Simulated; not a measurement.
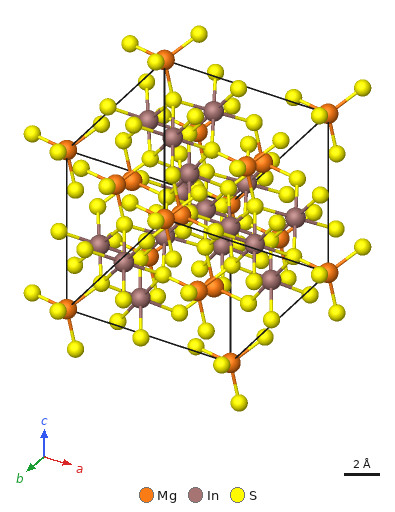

Starting structure of a crystal of MgIn₂S₄ (built on the database structure type). Style: ball-and-stick. Shown: the conventional cell (4 times the calculation's cell), from a free direction. Lengths and directions refer to the drawn axes.

Computed with DFT, r2SCAN, plane waves, PAW.

The input:
```yaml
crystal:
  lattice:
    - [0.0, 5.4459409635, 5.4459409635]
    - [5.4459409635, 0.0, 5.4459409635]
    - [5.4459409635, 5.4459409635, 0.0]
  atoms:
    - { symbol: Mg, position: [0.0, 0.0, 0.0] }
    - { symbol: Mg, position: [0.25, 0.25, 0.25] }
    - { symbol: In, position: [0.625, 0.625, 0.625] }
    - { symbol: In, position: [0.625, 0.625, 0.125] }
    - { symbol: In, position: [0.625, 0.125, 0.625] }
    - { symbol: In, position: [0.125, 0.625, 0.625] }
    - { symbol: S, position: [0.8536692644, 0.3821102452, 0.3821102452] }
    - { symbol: S, position: [0.8678897548, 0.8678897548, 0.8678897548] }
    - { symbol: S, position: [0.3963307356, 0.8678897548, 0.8678897548] }
    - { symbol: S, position: [0.3821102452, 0.3821102452, 0.8536692644] }
    - { symbol: S, position: [0.3821102452, 0.3821102452, 0.3821102452] }
    - { symbol: S, position: [0.8678897548, 0.3963307356, 0.8678897548] }
    - { symbol: S, position: [0.8678897548, 0.8678897548, 0.3963307356] }
    - { symbol: S, position: [0.3821102452, 0.8536692644, 0.3821102452] }
kpoints:
  mp_grid: { grid: [4, 4, 4] }
hamiltonian:
  xc: r2scan
scf:
  occupations: { method: fermi_dirac, width: 0.02 }
relax:
  f_tol: 0.005
  cell: {}
```

What does the optimiser find from here?

Answer. The energy falls by 3.3 meV per atom in 3 accepted moves (4 points after the start). Largest force component: 0.053 eV/Å at the start, under 0.0001 eV/Å at the end. Pressure: −1.83 GPa at the start and −0.01 GPa at the end. The SCF was repeated once at an unchanged geometry on a basis and grid sized afresh for the cell, which shifted the energy by 0.1 meV per atom at most. The atoms keep their places relative to the cell (all moves are under 0.005 Å). The drawn cell changes as follows: a = b = c 10.892 → 10.802 Å (−0.8 %); the volume changes by −2.5 %. Among the contacts that change: Mg1–S12 2.492 → 2.471 Å, In3–S10 2.648 → 2.626 Å. The space group stays Fd-3m (No. 227).

Cost: the r2SCAN relaxation behind this (14 atoms in its input) took 42 s on one NVIDIA H100 GPU, with 2 threads of AMD EPYC 7R13 (Zen 3). The host was shared, so the time is rough. The program was a development build.
